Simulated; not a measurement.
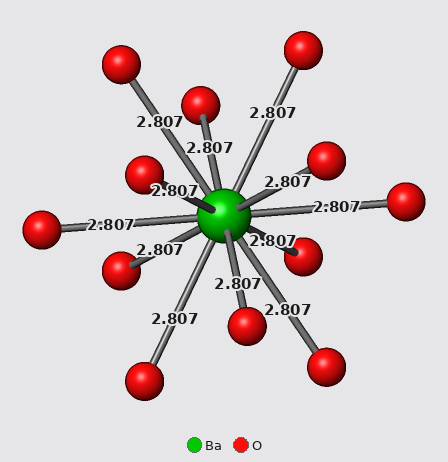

The surroundings of site Ba1 (at 0.000, 0.000, 0.000) in BaTiO$_{3}$ in space group Pm-3m, with bond lengths in Å.

The cell is taken from the end point of a relaxation with the program, DFT PBEsol, scalar-relativistic, plane waves, PAW.

```xyz
5
Lattice="3.9699 0.0000 0.0000 0.0000 3.9699 0.0000 0.0000 0.0000 3.9699" Properties=species:S:1:pos:R:3 pbc="T T T"
Ba    0.0000    0.0000    0.0000
Ti    1.9850    1.9850    1.9850
O     1.9850    1.9850    0.0000
O     0.0000    1.9850    1.9850
O     1.9850    0.0000    1.9850
```

Bond valence s = exp((R0 − d)/b), R0 fitted to published crystal structures with b = 0.37 Å; R0 in Å: Ba2+–O 2.279.

Q: Calculate the bond-valence sum of Ba1 from the bonds drawn.

A: 12 × 0.240 = 2.88 v.u., against a formal valence of 2: overbonded (bonds short for this ion) by 0.88.

Further R0 (Å): Ti4+–O 1.801.

Q: And over the whole structure?

A:
| site | x, y, z | formal valence | bond-valence sum | difference |
| --- | --- | --- | --- | --- |
| Ba1 | 0.000, 0.000, 0.000 | +2 | 2.90 | 0.90 |
| Ti1 | 0.500, 0.500, 0.500 | +4 | 3.67 | -0.33 |
| O1 | 0.500, 0.500, 0.000 | −2 | 2.19 | 0.19 |

These sums include all anions within 5 Å. The global instability index (root mean square of the differences over all atoms) is 0.45 v.u.: above 0.2, which by the usual rule of thumb marks a strained structure, or a parameter that doesn't suit the bond.

Time and hardware: the PBEsol cell relaxation behind this (5 atoms in its input) took 4.9 s (wall time) on 2 threads of Intel Xeon Platinum 8488C (Sapphire Rapids), with a peak memory of 0.46 GiB. Command: `dft run input.yaml --threads 2 --pin off --max-ram 5120MiB --backend cpu --events-out ev --progress --plain --runs-dir out`. The host was shared, so the time is rough. The program was a development build.
